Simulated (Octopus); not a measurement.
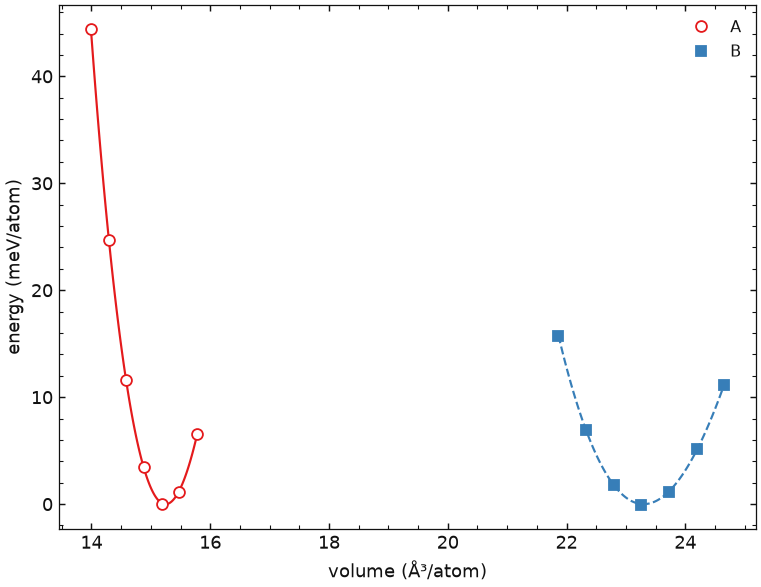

The figure compares two calculations of the energy against volume, each curve from its own zero. The first is for MgSc, space group Pm-3m (No. 221).

The cell holds 2 atoms.

How it was computed, with Octopus 16.4: DFT on a real-space grid with pseudopotentials, no spin polarisation; energies at scaled volumes of the given cell, shape and fractions fixed, counted from the fit's minimum, third-order Birch-Murnaghan fit. Level: PBE.

- k mesh: 7×7×7
- occupations: Fermi–Dirac
- smearing width: 0.05 eV
- potentials: pseudodojo_pbe
- program settings: grid points 31,31,31

In the second, Sc is replaced by Rh on all its sites, which gives MgRh in the same structure. The second calculation uses k mesh 9×9×9.

### Which of A and B is the second calculation, and what did the change do?

A. The equilibrium volume falls from 23.30 to 15.25 Å³/atom (−35 %) and the bulk modulus rises from 50.6 to 119.2 GPa (+136 %).

V0 and the bulk modulus come from third-order Birch–Murnaghan fits.

Time and hardware: 16 timed runs behind this (PBE equation of state; inputs of 2 atoms) took 2.9 to 29 min of wall time each (median 3.9 min), on one thread of Arm Neoverse V1 or Arm Neoverse V2. The hosts were shared with other jobs.
